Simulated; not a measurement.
**What a change does: geometry relaxation on ZrB**

System: ZrB (Fm-3m, 2 atoms in the cell).
Method of run 1: Kohn-Sham DFT of a periodic cell, PBE with D3(BJ), built-in PAW, no spin polarisation.

The structure derives from an entry of the Crystallography Open Database. Text and figures count atoms from 1; the logs count them from 0 in places.

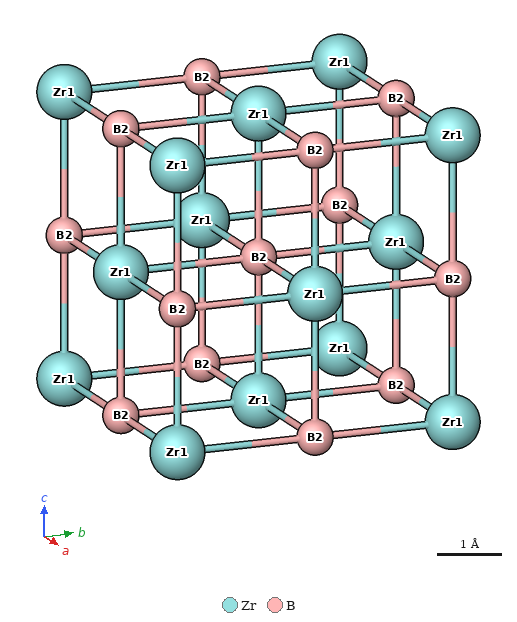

The structure as given in the input (ball-and-stick view of the cell 4 times as large as that of the calculation, set on its symmetry axes, seen slightly off an axis; atoms are numbered from 1 in the order of the input). An atom can appear more than once, as a periodic image.

### Input file, run 1
```yaml
crystal:
  lattice:
    - [0.0, 2.325, 2.325]
    - [2.325, 0.0, 2.325]
    - [2.325, 2.325, 0.0]
  atoms:
    - { symbol: Zr, position: [0.0, 0.0, 0.0] }
    - { symbol: B, position: [0.5, 0.5, 0.5] }
hamiltonian:
  xc: pbe
  pseudopotentials: { kind: paw }
  dispersion: d3bj
kpoints:
  mp_grid: { grid: [10, 10, 10] }
scf:
  occupations: { method: fermi_dirac, width: 0.05 }
output:
  forces: true
  stress: true
  eigenvalues: true
relax:
  f_tol: 0.01
  max_steps: 40
  cell: { stress_tol: 0.05 }
```

Launched with:
```bash
dft run input.yaml --threads 2 --pin off --max-ram 5632MiB --backend cpu --events-out ev --progress --plain --runs-dir out
```

Hardware: 2 threads of Intel Xeon (Sapphire Rapids), 16 GiB of memory available, shared host.

### Output, shortened to warnings, some set-up lines, iterations and results (run 1)
```
Basis set: ecut = 420 eV, 531 PW (Γ), exchange–correlation on 48×48×48 points (8 copies of the dense FFT grid, shifted against one another)
Symmetry: 48 space group operations
k-points: 47 of 1000
Initial density: superposition of atomic densities (neutral atoms: chi_scale 0, normalization atom), corrected by the library's trained network
[...]
SCF iter   1: F=—  HF=-4341.025491 eV  |F-HF|=—  |Δ(HF+E_count)|=         —  Δρ=3.35e-3  dr2=2.66e-3  ethr=1.77e-3  ⟨swp⟩=5.1  Hψ=2836  notcnv=0
SCF iter   2: F=—  HF=-4341.025057 eV  |F-HF|=—  |Δ(HF+E_count)|=   4.34e-4  Δρ=2.14e-3  dr2=1.05e-3  ethr=1.77e-5  ⟨swp⟩=1.9  Hψ=1111  notcnv=0
SCF iter   3: F=—  HF=-4341.024889 eV  |F-HF|=—  |Δ(HF+E_count)|=   1.68e-4  Δρ=3.92e-4  dr2=4.10e-5  ethr=6.98e-6  ⟨swp⟩=2.0  Hψ=761  notcnv=0
SCF iter   4: F=—  HF=-4341.024881 eV  |F-HF|=—  |Δ(HF+E_count)|=   8.35e-6  Δρ=1.47e-4  dr2=3.36e-6  ethr=2.74e-7  ⟨swp⟩=2.0  Hψ=696  notcnv=0
SCF iter   5: F=—  HF=-4341.024880 eV  |F-HF|=—  |Δ(HF+E_count)|=   1.04e-6  Δρ=5.68e-5  dr2=8.36e-7  ethr=2.24e-8  ⟨swp⟩=2.0  Hψ=896  notcnv=0
[... 48 lines ...]
SCF iter   5: F=-4341.310066 eV  HF=-4341.310066 eV  |F-HF|=0.00e0  |Δ(HF+E_count)|=    0.00e0  Δρ=1.01e-7  dr2=2.84e-12  ethr=1.00e-12  ⟨swp⟩=1.0  Hψ=564  notcnv=0
SCF iter   6: F=-4341.310066 eV  HF=-4341.310066 eV  |F-HF|=2.73e-12  |Δ(HF+E_count)|=  9.09e-13  Δρ=9.08e-8  dr2=2.19e-12  ethr=1.00e-12  ⟨swp⟩=1.0  Hψ=564  notcnv=0
SCF iter   7: F=-4341.310066 eV  HF=-4341.310066 eV  |F-HF|=0.00e0  |Δ(HF+E_count)|=  9.09e-13  Δρ=6.73e-8  dr2=1.19e-12  ethr=1.00e-12  ⟨swp⟩=2.9  Hψ=1903  notcnv=0
SCF 7 converged in 7 iterations: F = -4341.310066 eV  dr2 = 1.19e-12
relax step   7: F+E_penalty+E_count = -4341.31006560 eV  Δ(F+E_penalty+E_count) = +0.000e0 eV  max|allowed force component| = 1.052e-30 eV/Å  Δτ_max = 0.0000 Å  P = +0.001 …
basis re-selected at this cell: Δ(F+E_penalty+E_count) = +0.000e0 eV, ΔP = +0.000 GPa vs the last step (what re-selecting the basis moved, of the pressure what is left beyond the Pulay correction that the steps carried, after the strain that the cell walked since its last selection, with what the …
SCF converged after 7 iterations
Free energy (F): -4341.310066 eV
Harris-Foulkes:  -4341.310066 eV  (|F-HF|=0.00e0)
Internal energy: -4341.298256 eV  (E = F + TS)
E sigma→0 (E₀):  -4341.304161 eV
Entropy (-TS):   -0.011810 eV (-5.905 meV/atom)
Fermi energy:    12.545336 eV
--- Per-component energies (eV) ---
  E_band       = -76.080229
  E_kinetic    = 380.282618
  E_local      = -625.222842  (includes V_loc(G=0)·N_el)
  E_nonlocal   = 91.792846
  E_hartree    = 194.689184
  E_xc         = -194.164473
  E_vxc        = -229.577367  (∫ρ·V_xc dr)
  E_paw        = -3032.363958  (= ΣΔE_a)
  E_vpaw       = -82.733902  (= ΣTr[D̂ρ^β])
  E_aug_tail   = 0.000024  (compensation charges beyond the density's cutoff)
  E_ewald      = -1155.526218
  E_disp       = -0.785438  (pairwise vdW)
  E_smearing   = -0.011810  (= −TS)
  E_closure    = 0.000000  (closes the sum)
  Σ components = -4341.310066   (vs F -4341.310066, Δ=0.00e0)
--- Forces (eV/Å), atoms counted from 1 ---
  atom   1  Zr    -0.00000000     0.00000000     0.00000000
  atom   2  B      0.00000000     0.00000000     0.00000000
  max |Σ_I F_I| component: 1.64e-30 eV/Å
--- Stress (GPa, compression-positive) ---
        0.000582      -0.000000      -0.000000
       -0.000000       0.000582      -0.000000
       -0.000000      -0.000000       0.000582
  P = ⅓ Tr σ = 0.0006 GPa (0.006 kbar)
--- Relaxed structure (5 steps of the walk, 5 accepted, 2 SCFs on fresh bases) ---
  F+E_penalty+E_count = -4341.31006560 eV   max|allowed force component| = 1.052e-30 eV/Å   (the final SCF, on the basis selected at the relaxed cell)
  cell:  # Å, volume = 28.6918 Å³
    - [2.241963694474059e-33, 2.4298294790763375, 2.4298294790763375]
    - [2.4298294790763375, 5.783247257336494e-33, 2.4298294790763375]
    - [2.4298294790763375, 2.4298294790763375, 3.1846075205597434e-33]
  atoms:
    - { symbol: Zr, position: [8.628718388834782e-36, -2.2434667810965432e-35, -5.1772310333024804e-36] }
    - { symbol: B, position: [0.5, 0.5, 0.5] }
```

For run 2 the input was changed thus:
```diff
-  dispersion: d3bj
+  dispersion: d4
```

Predict how the results change.

The total energies belong to different models, so their difference says nothing on which is more stable or more accurate. The volume per atom goes from 14.35 to 14.44 Å³. The SCF takes 45 iterations over all geometry steps against 44.

### Output, shortened to warnings, some set-up lines, iterations and results (run 2)
```
Basis set: ecut = 420 eV, 531 PW (Γ), exchange–correlation on 48×48×48 points (8 copies of the dense FFT grid, shifted against one another)
Symmetry: 48 space group operations
k-points: 47 of 1000
Initial density: superposition of atomic densities (neutral atoms: chi_scale 0, normalization atom), corrected by the library's trained network
[...]
SCF iter   1: F=—  HF=-4340.761787 eV  |F-HF|=—  |Δ(HF+E_count)|=         —  Δρ=3.35e-3  dr2=2.66e-3  ethr=1.77e-3  ⟨swp⟩=5.1  Hψ=2836  notcnv=0
SCF iter   2: F=—  HF=-4340.761353 eV  |F-HF|=—  |Δ(HF+E_count)|=   4.34e-4  Δρ=2.14e-3  dr2=1.05e-3  ethr=1.77e-5  ⟨swp⟩=1.9  Hψ=1111  notcnv=0
SCF iter   3: F=—  HF=-4340.761185 eV  |F-HF|=—  |Δ(HF+E_count)|=   1.68e-4  Δρ=3.92e-4  dr2=4.10e-5  ethr=6.98e-6  ⟨swp⟩=2.0  Hψ=761  notcnv=0
SCF iter   4: F=—  HF=-4340.761176 eV  |F-HF|=—  |Δ(HF+E_count)|=   8.35e-6  Δρ=1.47e-4  dr2=3.36e-6  ethr=2.74e-7  ⟨swp⟩=2.0  Hψ=696  notcnv=0
SCF iter   5: F=—  HF=-4340.761175 eV  |F-HF|=—  |Δ(HF+E_count)|=   1.04e-6  Δρ=5.68e-5  dr2=8.36e-7  ethr=2.24e-8  ⟨swp⟩=2.0  Hψ=896  notcnv=0
[... 49 lines ...]
SCF iter   5: F=-4341.074692 eV  HF=-4341.074692 eV  |F-HF|=2.73e-12  |Δ(HF+E_count)|=    0.00e0  Δρ=1.09e-7  dr2=3.20e-12  ethr=1.00e-12  ⟨swp⟩=1.0  Hψ=564  notcnv=0
SCF iter   6: F=-4341.074692 eV  HF=-4341.074692 eV  |F-HF|=0.00e0  |Δ(HF+E_count)|=  9.09e-13  Δρ=1.00e-7  dr2=2.57e-12  ethr=1.00e-12  ⟨swp⟩=1.0  Hψ=564  notcnv=0
SCF iter   7: F=-4341.074692 eV  HF=-4341.074692 eV  |F-HF|=2.73e-12  |Δ(HF+E_count)|=    0.00e0  Δρ=6.92e-8  dr2=1.20e-12  ethr=1.00e-12  ⟨swp⟩=3.0  Hψ=1964  notcnv=0
SCF 7 converged in 7 iterations: F = -4341.074692 eV  dr2 = 1.20e-12
relax step   7: F+E_penalty+E_count = -4341.07469237 eV  Δ(F+E_penalty+E_count) = +1.819e-12 eV  max|allowed force component| = 2.367e-30 eV/Å  Δτ_max = 0.0000 Å  P = +0.001 …
basis re-selected at this cell: Δ(F+E_penalty+E_count) = +1.819e-12 eV, ΔP = +0.000 GPa vs the last step (what re-selecting the basis moved, of the pressure what is left beyond the Pulay correction that the steps carried, after the strain that the cell walked since its last selection, with what the …
SCF converged after 7 iterations
Free energy (F): -4341.074692 eV
Harris-Foulkes:  -4341.074692 eV  (|F-HF|=2.73e-12)
Internal energy: -4341.062727 eV  (E = F + TS)
E sigma→0 (E₀):  -4341.068710 eV
Entropy (-TS):   -0.011966 eV (-5.983 meV/atom)
Fermi energy:    12.453811 eV
--- Per-component energies (eV) ---
  E_band       = -77.650780
  E_kinetic    = 379.912382
  E_local      = -628.287284  (includes V_loc(G=0)·N_el)
  E_nonlocal   = 91.759678
  E_hartree    = 195.541447
  E_xc         = -194.038957
  E_vxc        = -229.409926  (∫ρ·V_xc dr)
  E_paw        = -3032.341649  (= ΣΔE_a)
  E_vpaw       = -82.708572  (= ΣTr[D̂ρ^β])
  E_aug_tail   = 0.000023  (compensation charges beyond the density's cutoff)
  E_ewald      = -1153.062898
  E_disp       = -0.545468  (pairwise vdW)
  E_smearing   = -0.011966  (= −TS)
  E_closure    = 0.000000  (closes the sum)
  Σ components = -4341.074692   (vs F -4341.074692, Δ=0.00e0)
--- Forces (eV/Å), atoms counted from 1 ---
  atom   1  Zr    -0.00000000     0.00000000    -0.00000000
  atom   2  B      0.00000000     0.00000000    -0.00000000
  max |Σ_I F_I| component: 4.34e-30 eV/Å
--- Stress (GPa, compression-positive) ---
        0.000835       0.000000       0.000000
       -0.000000       0.000835       0.000000
        0.000000      -0.000000       0.000835
  P = ⅓ Tr σ = 0.0008 GPa (0.008 kbar)
--- Relaxed structure (5 steps of the walk, 5 accepted, 2 SCFs on fresh bases) ---
  F+E_penalty+E_count = -4341.07469237 eV   max|allowed force component| = 2.367e-30 eV/Å   (the final SCF, on the basis selected at the relaxed cell)
  cell:  # Å, volume = 28.8761 Å³
    - [-1.1201851194368376e-33, 2.435020388846243, 2.435020388846243]
    - [2.435020388846243, -9.418482501255964e-34, 2.435020388846243]
    - [2.435020388846243, 2.435020388846243, -7.897826650988165e-34]
  atoms:
    - { symbol: Zr, position: [1.0354462066600743e-35, -1.3805949422134403e-35, -6.902974711067963e-36] }
    - { symbol: B, position: [0.5, 0.5, 0.5] }
```

### The two runs side by side

| quantity | run 1 | run 2 |
| --- | --- | --- |
| outcome | converged | converged |
| free energy per atom (eV) | −2170.6550 | −2170.5373 |
| energy per atom, smearing taken to zero (eV) | −2170.6521 | −2170.5344 |
| gap on the mesh (eV) | 0.00 | 0.00 |
| pressure (GPa) | 0.00 | 0.00 |
| volume per atom (Å³) | 14.35 | 14.44 |
| largest force (eV/Å) | 0.000 | 0.000 |
| SCF iterations | 44 | 45 |
| irreducible k-points | 47 | 47 |
| wall time (shared host) | 3.5 s | 4.1 s |
